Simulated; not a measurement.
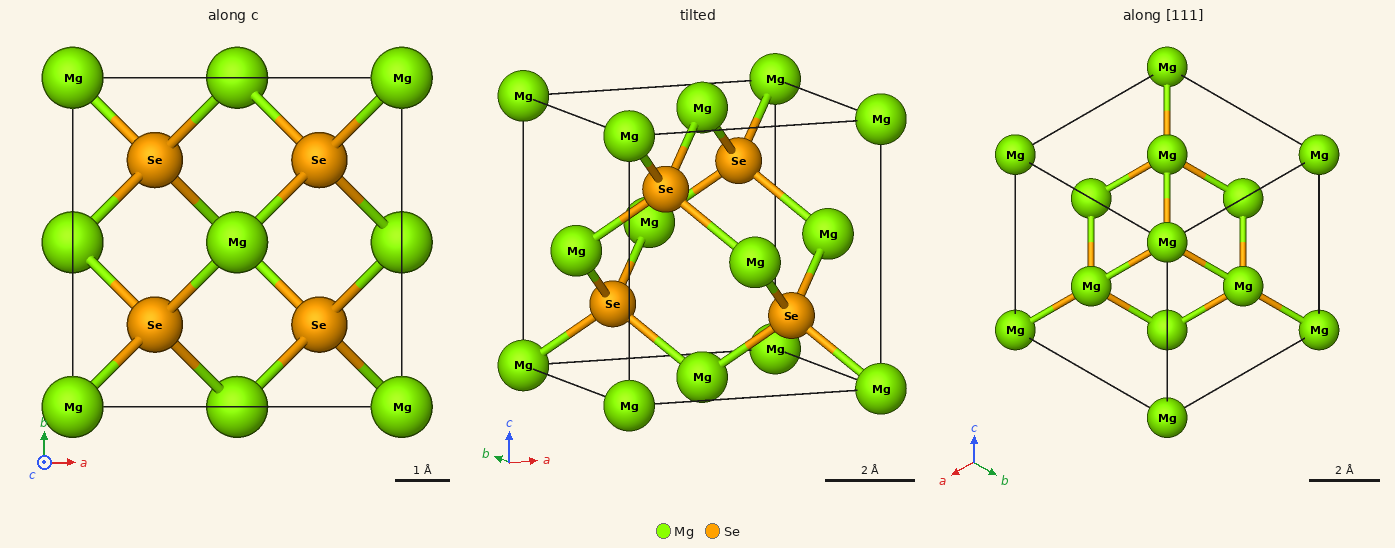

Drawn in the ball-and-stick manner and seen along the c axis, slightly off an axis and along [111]. The wireframe shows the conventional unit cell.

Which compound is drawn?

MgSe. The cell holds 4 Mg, 4 Se, counting shared atoms by their share.

How many neighbours does Se have, and of what kind?

Four Mg in a tetrahedral arrangement at about 2.7 Å.

In how many dimensions do the bonds extend?

The bonds build a three-dimensional framework.

Provenance: a structure listed in the Materials Project. The cell was then strained or its atoms displaced on purpose. The program was used for an electronic-structure calculation on it.

At this level of theory the cell isn't at rest (stretched, at -5 GPa), so its distances can differ from those at equilibrium, the more so the softer the solid.

Time and hardware: the PBEsol single point behind this (2 atoms in its input) took 4.6 s on one thread (processor not recorded). The program was a development build.
